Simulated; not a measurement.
## Electronic structure of TaN in real space

```
Ta N
1.0
     5.23928    0.00000    0.00000
    -2.61964    4.53735    0.00000
     0.00000    0.00000    2.90478
Ta N
3 3
Direct
  0.00000 0.00000 0.00000
  0.33333 0.66667 0.50000
  0.66667 0.33333 0.50000
  0.50000 0.00000 0.00000
  0.50000 0.50000 0.00000
  0.00000 0.50000 0.00000
```

Space group P6/mmm.

The calculation used DFT r2SCAN, scalar-relativistic, plane waves, PAW.

Core electrons are frozen (PAW), and the valence fields are smoothed inside the atomic spheres.

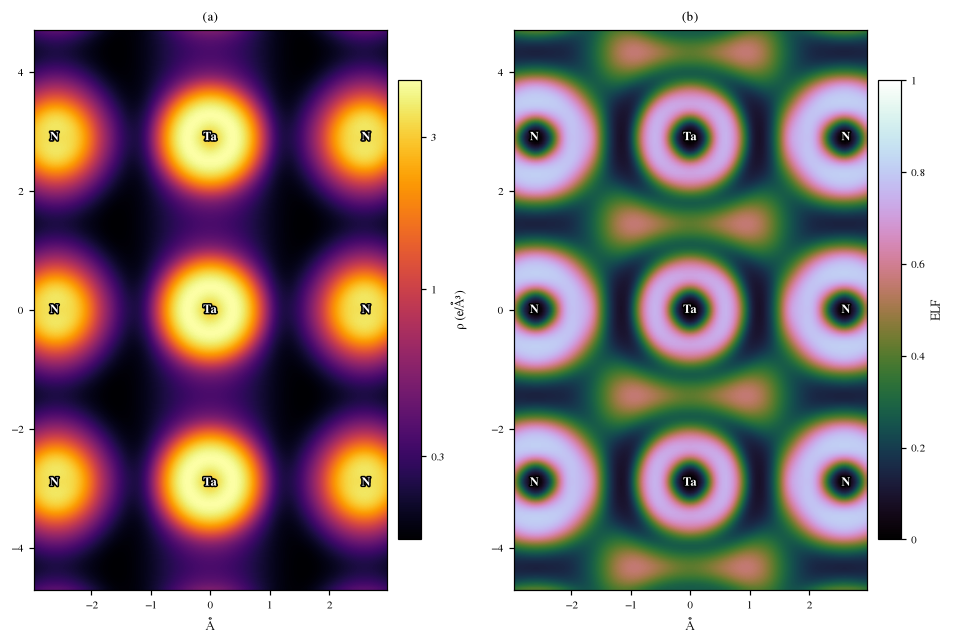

Figure 1. (a) valence electron density; (b) ELF on the (100) plane of the conventional cell.

### Describe what can be read from this map.

The plane passes through Ta and N nuclei.
Ta–Ta (2.90 Å): ρ is about 0.34 e/Å³ halfway; the ELF is about 0.40 at the midpoint.
Between the atoms the lowest density in this plane is 0.17 e/Å³.
The features right at Ta lie inside the PAW spheres, where the map follows smoothed inner orbitals and isn't to be read closely.

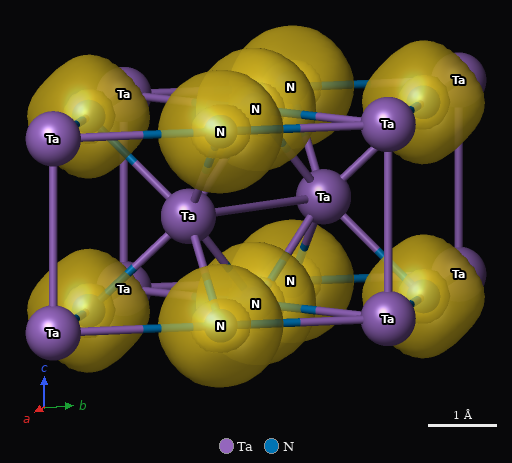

Figure 2. Isosurface of the ELF at 0.65 (yellow), seen slightly off an axis. Core shells and regions of very low density are left out. Sticks mark near contacts.

### Where are the electrons localised?

At this value the surface marks out three regions wrapped around N (the valence shell of each), counted in one cell of 6 atoms. Any copies at cell faces, edges or corners count once. Along the contacts the grid gives the following. Ta–N (2.10 Å): the ELF peaks at about 0.85 in the valence shell of N, 0.6 Å from its nucleus, and is about 0.25 at the midpoint; no localised pair shows between them.

### Does the calculation make it a metal, or give it a gap?

It has no gap at the Fermi level in this calculation; for some compounds with open d or f shells that is a failure of the functional, or of the magnetic order tried, and not a property.

Time and hardware: the r2SCAN single point behind this (6 atoms in its input) needed 64 s of wall time on one thread of Arm Neoverse V2, with a peak memory of 0.77 GiB. The command was `dft run input.yaml --threads 1 --pin off --max-ram 2560MiB --backend cpu --events-out ev --progress --plain --runs-dir out`. The host was shared with other jobs. The program was a development build.
